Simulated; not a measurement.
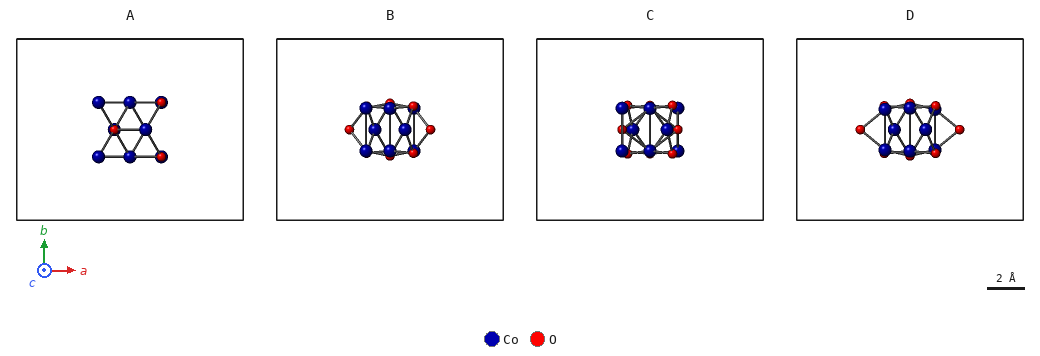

4 geometries from one relaxation of a wire of composition CoO, in shuffled order. The picture is a ball-and-stick view of the cell of the calculation, with the vacuum cut short (origin shifted), seen along the c axis.

Case: wire along [1 1 1], 16 atoms a period.

Theory: DFT PBE, scalar-relativistic, plane waves, PAW. (plane-wave cutoff 420 eV; k-point mesh 1 × 1 × 8; occupations gaussian; smearing width 0.05 eV; collinear spin; cell relaxed at fixed a, b, alpha, beta, gamma; force threshold 0.02 eV/Å; at most 45 steps)

Q: Order the frames from highest to lowest energy.

A: A, C, B, D. They are steps 0, 5, 9, 22, at +12.789 eV per cell of the calculation, +2.951 eV per cell of the calculation, +0.700 eV per cell of the calculation relative to the last. The largest moves relative to the centre of the atoms, 2.00 Å, are those of O atoms. Largest moves by element: O 2.00 Å, Co 0.53 Å. Along the periodic axis the drawn cell goes c 7.358 → 6.557 Å (−10.9 %). Near-neighbour distances that change, for instance: Co–O 2.124 → 3.620 Å, Co–O 2.124 → 3.487 Å, Co–Co 3.004 → 2.240 Å, Co–Co 3.004 → 2.373 Å. Near contacts open, among them: Co–O (2.12 → 3.49 Å), Co–O (2.12 → 3.62 Å). Among the angles between lasting bonds that change: O–Co–O 90.0° → 141.0°, Co–O–Co 180.0° → 159.7°, Co–O–Co 90.0° → 77.7°. After 19 accepted moves (22 points after the start) the energy has fallen by 12.789 eV per cell of the calculation. The largest force component goes from 3 to 0.014 eV/Å. The line search rejected the trial step at point 14 of the run, counted from 0. At 2 points the geometry stayed and the basis and grid were re-selected for the new cell (energy shift of 38.9 meV per cell of the calculation at most each time).

Limits of the set-up: the k-point mesh may be coarse for a cell with partly filled bands.

The PBE cell relaxation behind this (16 atoms in its input) took 17 min (wall time) on 4 threads of Intel Xeon Platinum 8488C (Sapphire Rapids), with a peak memory of 3.5 GiB. Launch command: `dft run input.yaml --threads 4 --pin off --max-ram 11264MiB --backend cpu --events-out ev --progress --plain --runs-dir out`. The host was shared, so the time is rough. The program was a development build.
